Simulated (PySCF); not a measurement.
**Energy of SnP along an even scaling of the cell**

System: SnP (2 atoms in the cell).
Method: Kohn-Sham DFT of a periodic cell in Gaussian orbitals, PBE, DZVP-MOLOPT-SR/GTH-PBE, no spin polarisation (PySCF 2.14.0).

The 7 runs differ only in the geometry, by an even scaling of the cell at fixed fractional positions. The structure derives from a Materials Project entry.

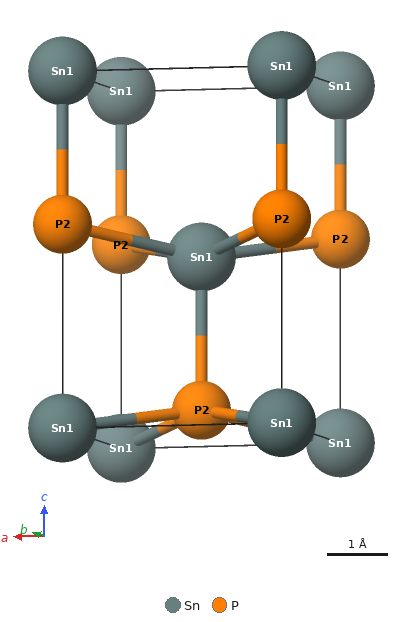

Figure 1. The structure of run 4 (ball-and-stick view of the cell 2 times as large as that of the calculation, set on its symmetry axes, seen at an oblique angle; atoms are numbered from 1 in the order of the input).

### Input of run 4
```python
import json
import numpy as np
from pyscf.pbc import gto, scf, dft, df

cell = gto.Cell()
cell.a = '''
 -1.9203422812    1.9203422812    3.0350411077
  1.9203422812   -1.9203422812    3.0350411077
  1.9203422812    1.9203422812   -3.0350411077'''
cell.atom = '''
Sn   0.0000000000    0.0000000000    0.0036960731
P    0.0000000000    0.0000000000    3.4683970242'''
cell.unit = 'A'
cell.basis = {'P': 'DZVP-MOLOPT-SR-GTH-q5', 'Sn': 'DZVP-MOLOPT-SR-GTH-q4'}
cell.pseudo = {'P': 'GTH-PBE-q5', 'Sn': 'GTH-PBE-q4'}
cell.ke_cutoff = 40  # hartree
cell.exp_to_discard = 0.05
cell.precision = 1e-08
cell.space_group_symmetry = True
cell.symmorphic = False
cell.max_memory = 4900  # MB
cell.verbose = 4
cell.build()

res = {}
kpts = cell.make_kpts([6, 6, 6], space_group_symmetry=True, time_reversal_symmetry=True)
cell.space_group_symmetry = False  # the mesh holds the operations; no search on the supercells of the integral code
mf = dft.KRKS(cell, kpts, xc='pbe')
mf = mf.multigrid_numint()
mf = mf.smearing(sigma=0.00183747, method='fermi')  # hartree
mf.conv_tol = 1e-07
mf.max_cycle = 60

mf.kernel()
res.update(converged=bool(mf.converged), e_tot=mf.e_tot, nelec=cell.nelectron, nao=cell.nao, mesh=list(map(int, cell.mesh)), a=cell.lattice_vectors().tolist(), coords=cell.atom_coords().tolist(),
           mo_energy=[np.real(x).tolist() for x in mf.mo_energy], mo_occ=[np.real(x).tolist() for x in mf.mo_occ])
res.update(e_free=mf.e_free, e_zero=mf.e_zero)
res.update(kpts=kpts.kpts_scaled_ibz.tolist(), weights=kpts.weights_ibz.tolist())
res['parts'] = {k: float(np.real(v)) for k, v in mf.scf_summary.items() if np.isscalar(v)}
json.dump(res, open('results.json', 'w'))
if not mf.converged:
    raise SystemExit('SCF not converged')

print('levels (eV)')
for i, kp in enumerate(res['kpts'][:40]):
    print('k %7.4f %7.4f %7.4f  ' % tuple(kp), ' '.join('%.3f' % (x * 27.211386) for x in res['mo_energy'][i][:10]))

mf = mf.to_khf()  # unfold to the whole mesh
kpts = mf.kpts
# Mulliken populations
dm, s = np.asarray(mf.make_rdm1()), np.asarray(mf.get_ovlp())
sites = cell.aoslice_by_atom()[:, 2:]
tot = np.einsum('kij,kji->i', dm, s).real / len(kpts)
res['mulliken'] = [cell.atom_charge(i) - tot[a0:a1].sum() for i, (a0, a1) in enumerate(sites)]
print('Mulliken charges', np.round(res['mulliken'], 5))
res['done'] = True
json.dump(res, open('results.json', 'w'))
```

Command:
```bash
OMP_NUM_THREADS=2 python -u run.py > log
```

Run 6 differs from it as follows:
```diff
- -1.9203422812    1.9203422812    3.0350411077
-  1.9203422812   -1.9203422812    3.0350411077
-  1.9203422812    1.9203422812   -3.0350411077'''
+ -1.9456128408    1.9456128408    3.0749804392
+  1.9456128408   -1.9456128408    3.0749804392
+  1.9456128408    1.9456128408   -3.0749804392'''
-Sn   0.0000000000    0.0000000000    0.0036960731
-P    0.0000000000    0.0000000000    3.4683970242'''
+Sn   0.0000000000    0.0000000000    0.0037447112
+P    0.0000000000    0.0000000000    3.5140390612'''
```

### Results, with one run withheld

| run | volume per atom (Å³) | free energy per atom, from the lowest run given (meV) |
| --- | --- | --- |
| 1 | 21.042 | 51.87 |
| 2 | 21.489 | 31.18 |
| 3 | 21.937 | 16.04 |
| 4 | 22.385 | 5.87 |
| 5 | 22.832 | 0.14 |
| 6 | 23.280 | ? |
| 7 | 23.728 | 0.00 |

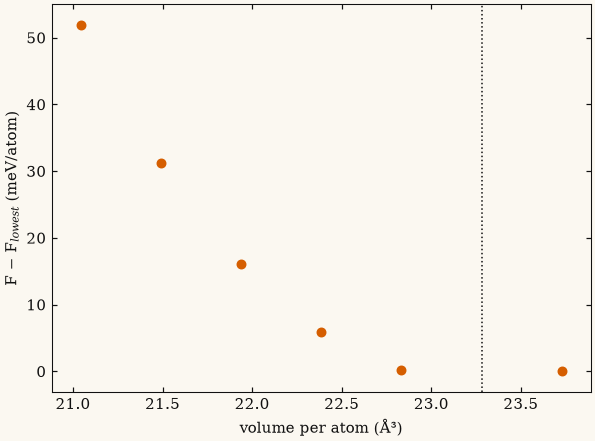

Figure 2. Free energy per atom of the runs given; the dotted line marks run 6.

Estimate the energy of run 6 from the others.

A cubic polynomial in V^(−2/3) (the Birch–Murnaghan form), fitted to the 6 runs given, misses them by under 0.01 meV per atom. With x = V^(−2/3) − 0.12657 Å⁻², it reads F = 9.3375 + 5673.2 x + 7.4267e+05 x² + 3.1592e+06 x³ (meV per atom). At run 6 it gives −1.68 meV per atom, and the run itself gives −1.66. The fit has its minimum at 23.280 Å³ per atom, where V d²F/dV² gives 64.9 GPa. Cell shape and fractional positions are held, so this is the stiffness under even scaling; the relaxed bulk modulus wasn't computed.

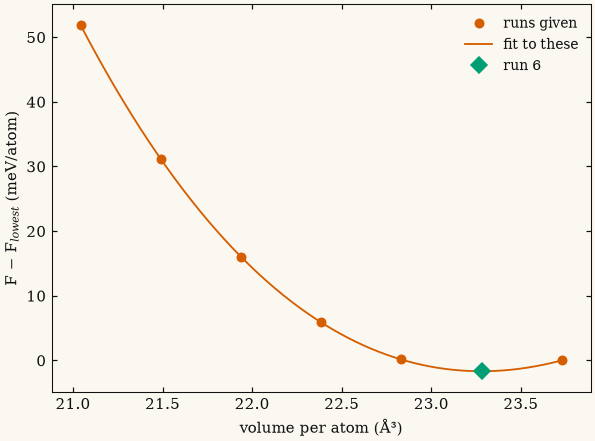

Figure 3. The fit and the withheld run.

### Output, shortened to warnings, some set-up lines, iterations and results (run 6)
```
k-points in IBZ                         weights
[...]
cycle= 1 E= -10.0765608304288  delta_E= -0.0829  |g|= 0.354  |ddm|= 12.8
cycle= 2 E= -10.0752624632264  delta_E= 0.0013  |g|= 0.47  |ddm|= 2.14
cycle= 3 E= -10.0792198307454  delta_E= -0.00396  |g|= 0.0118  |ddm|= 1.15
cycle= 4 E= -10.0792264344782  delta_E= -6.6e-06  |g|= 0.00336  |ddm|= 0.0618
cycle= 5 E= -10.0792260432272  delta_E= 3.91e-07  |g|= 0.000544  |ddm|= 0.0145
cycle= 6 E= -10.0792260950988  delta_E= -5.19e-08  |g|= 8.66e-05  |ddm|= 0.00183
    sigma = 0.00183747  Optimized mu = 0.246745355955  entropy = 0.131074085638
nelec by numeric integration = 8.999999999999995
    Total E(T) = -10.0792261018268  Free energy = -10.0794669465269  E0 = -10.0793465241768
Extra cycle  E= -10.0792261018268  delta_E= -6.73e-09  |g|= 8.3e-05  |ddm|= 0.000516
converged SCF energy = -10.0792261018268
levels (eV)
k  0.0000  0.0000  0.0000   -6.015 4.455 5.321 5.321 5.757 10.575 11.520 11.520 12.504 15.496
k  0.5000  0.0000  0.5000   -3.930 -1.519 4.813 5.936 7.445 8.620 9.013 9.525 16.895 18.530
k  0.5000  0.5000 -0.0000   -3.186 1.013 1.079 2.907 4.023 8.768 12.905 15.312 16.390 17.319
k  0.5000  0.5000  0.5000   -3.924 -0.190 3.425 3.743 3.743 9.849 14.382 14.605 14.605 17.661
k  0.6667  0.0000  0.3333   -4.785 -0.102 4.992 5.695 7.493 8.832 9.392 10.384 15.156 16.118
k  0.6667  0.3333 -0.0000   -4.259 0.904 3.345 3.363 4.935 9.269 11.772 12.951 15.404 16.061
k  0.6667  0.3333  0.5000   -3.597 -0.415 2.110 2.771 6.901 10.714 11.782 13.446 15.322 17.228
k  0.6667  0.3333  0.6667   -3.509 -1.065 1.877 4.784 6.655 10.587 11.266 12.690 15.107 16.566
k  0.6667  0.5000  0.5000   -3.992 -0.114 2.266 4.093 5.392 10.985 12.653 12.910 13.968 19.311
k  0.6667  0.6667  0.3333   -4.705 0.963 4.056 4.056 4.254 10.299 12.154 13.833 13.833 17.193
k  0.6667  0.6667  0.6667   -3.417 -0.483 1.848 4.187 5.348 10.176 11.429 13.416 14.633 17.407
k  0.8333  0.0000  0.1667   -5.696 2.361 5.404 5.411 6.856 9.664 10.921 11.330 13.603 14.351
k  0.8333  0.0000  0.6667   -3.446 0.004 2.038 3.696 4.468 9.745 11.696 14.052 14.878 18.752
k  0.8333  0.1667 -0.0000   -5.552 2.321 4.515 5.002 7.868 9.555 10.561 10.889 14.066 14.170
k  0.8333  0.1667  0.5000   -3.157 -0.330 1.498 2.943 5.786 10.287 12.523 13.797 14.512 18.730
k  0.8333  0.1667  0.6667   -3.927 -0.502 2.826 4.361 6.397 10.027 11.393 12.421 13.270 17.295
k  0.8333  0.1667  0.8333   -5.103 0.727 4.143 6.050 8.242 9.225 9.658 11.071 13.124 14.597
k  0.8333  0.3333  0.5000   -3.495 -0.870 2.347 3.367 7.596 9.313 11.696 13.190 15.224 16.407
k  0.8333  0.3333  0.6667   -4.071 -0.971 3.247 5.835 8.227 8.931 9.263 11.071 14.961 16.615
k  0.8333  0.3333  0.8333   -4.801 0.593 4.257 4.611 6.763 9.589 10.531 11.169 13.736 16.310
k  0.8333  0.5000  0.3333   -4.300 0.160 3.105 3.332 7.239 9.927 11.519 12.017 14.592 18.582
k  0.8333  0.5000  0.5000   -4.001 -0.957 3.288 5.063 7.112 9.557 10.071 11.653 15.217 18.328
k  0.8333  0.5000  0.6667   -3.803 -1.089 3.822 4.726 6.163 9.040 10.559 12.090 14.457 18.279
k  0.8333  0.6667  0.3333   -5.022 1.011 4.084 4.669 6.375 9.756 11.648 11.722 13.174 16.788
k  0.8333  0.6667  0.5000   -4.221 -0.461 3.503 4.908 7.035 8.870 9.832 12.287 15.596 16.931
[...]
```

Timing: 7 timed runs behind this (inputs of 2 atoms) needed 20 to 25 s of wall time each (median 21 s), on 2 threads of Intel Xeon Platinum 8488C (Sapphire Rapids). The hosts were shared with other jobs.
